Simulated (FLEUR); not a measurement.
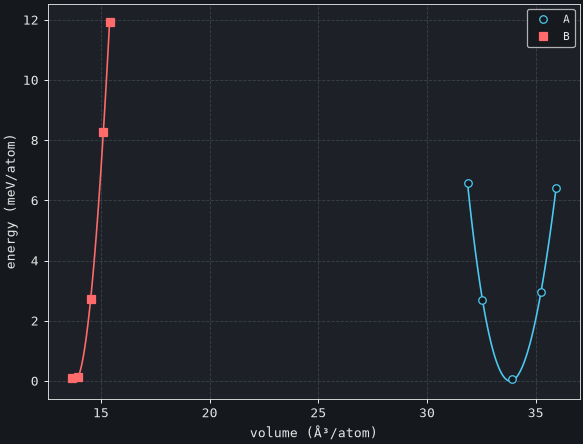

The figure compares two calculations of the energy against volume, each curve from its own zero. The first is for NaI, space group Fm-3m (No. 225).

The cell holds 2 atoms.

Calculation (FLEUR MaX-R8.1 (later development tree)): all-electron LAPW DFT, no spin polarisation; energies at scaled volumes of the given cell, shape and fractions fixed, counted from the fit's minimum, third-order Birch-Murnaghan fit. Level: r2SCAN.

| setting | value |
| --- | --- |
| k mesh | 7×7×7 |
| occupations | Fermi–Dirac |
| smearing width | 0.05 eV |
| potentials | all electron |
| program settings | basis FLAPW, kmax 4.1 1/bohr |

In the second, I is replaced by H on all its sites, which gives NaH in the same structure. The second calculation uses k mesh 9×9×9.

> Which of A and B is the second calculation, and what did the change do?

B. The equilibrium volume falls from 33.83 to 13.80 Å³/atom (−59 %) and the bulk modulus rises from 17.0 to 24.5 GPa (+44 %).

V0 and the bulk modulus come from third-order Birch–Murnaghan fits.
